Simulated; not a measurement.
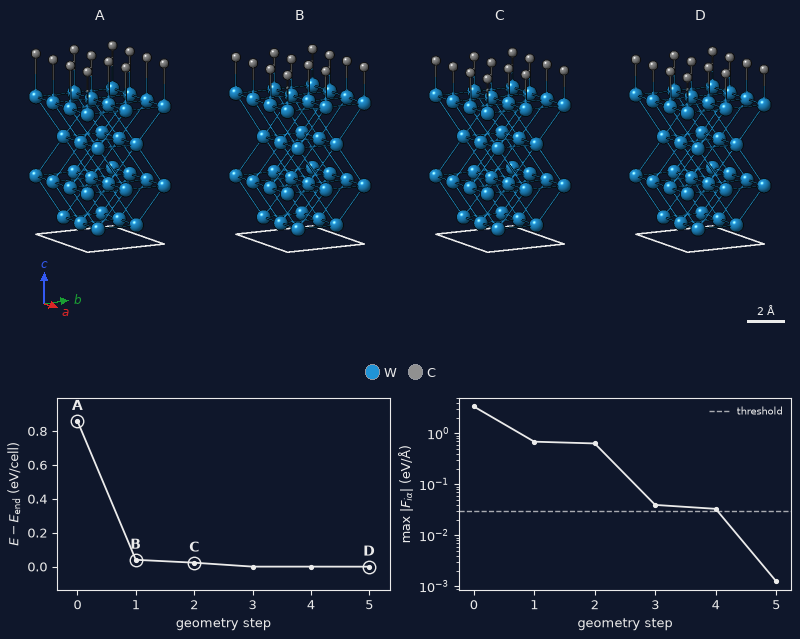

Frames of a constrained relaxation of a slab of composition W₄C (cut from the Im-3m phase), marked on the history of the run. A ball-and-stick model of the 3 × 2 repeat of the cell, outlined in the plane, without the vacuum, seen slightly off an axis.

Case: C put at a top W site. The slab is the (1 1 0) face of W with C on it. 2 atoms are held fixed.

All numbers below come from an electronic-structure code, DFT PBEsol, scalar-relativistic, plane waves, PAW.

The input:
```yaml
crystal:
  lattice:
    - [2.7317561333, 0.0, 0.0]
    - [-0.9105853778, 2.5755243819, 0.0]
    - [0.0, 0.0, 25.6914086283]
  atoms:
    - { symbol: W, position: [0.5, 0.5, 0.330849901] }
    - { symbol: W, position: [0.0, 0.0, 0.4176676218] }
    - { symbol: W, position: [0.5, 0.5, 0.5045572484] }
    - { symbol: W, position: [0.0, 0.0, 0.5882011995] }
    - { symbol: C, position: [0.0, 0.0, 0.6808391717] }
basis:
  ecutwfc: 420
kpoints:
  mp_grid: { grid: [11, 11, 1] }
hamiltonian:
  xc: pbesol
scf:
  occupations: { method: gaussian, width: 0.1 }
output:
  forces: true
  eigenvalues: true
relax:
  adjacent_minimum: "off"
  f_tol: 0.03
  max_steps: 70
  constraints: [{ sites: [0, 1] }]
efield:
  axis: 3
  dipole_correction: true
  ramp_width: 0.04
```

Command:
```bash
dft run input.yaml --threads 1 --pin off --max-ram 2560MiB --backend cpu --events-out ev --progress --plain --runs-dir out
```

**Describe the path.**

Over 5 geometry steps the energy falls by 0.859 eV per cell of the calculation. Largest force component left free by the constraints: 3.4 eV/Å at the start, 0.0013 eV/Å at the end. C5 moves most: 0.33 Å along the normal (−c). By element the largest moves are C 0.33 Å, W 0.10 Å. The lattice vectors keep their values. Some distances before and after: W4–C5 2.380 → 1.956 Å, W3–W4 2.666 → 2.759 Å, W3–W4 (another image) 3.097 → 3.178 Å, W2–W3 2.733 → 2.720 Å. From step 0 to 1: C5 moves most (0.19 Å), energy −0.819 eV per cell of the calculation. From step 1 to 2: C5 moves most (0.19 Å), energy −17.0 meV per cell of the calculation. From step 2 to 5: C5 moves most (0.06 Å), energy −23.5 meV per cell of the calculation.

```tsv
step	E − E(0), meV/atom	largest force component, eV/Å
0	0.00	3.3842
1	-163.77	0.6904
2	-167.17	0.6372
3	-171.83	0.0397
4	-171.83	0.0332
5	-171.88	0.0013
```

Limits of the set-up: the periodic images lie only 2.7 Å apart, so the values are limited by the cell's size.

The PBEsol relaxation behind this (5 atoms in its input) took 2.4 min of wall time on one thread of Arm Neoverse V1, with a peak memory of 0.47 GiB. The host was shared with other jobs. The program was a development build.
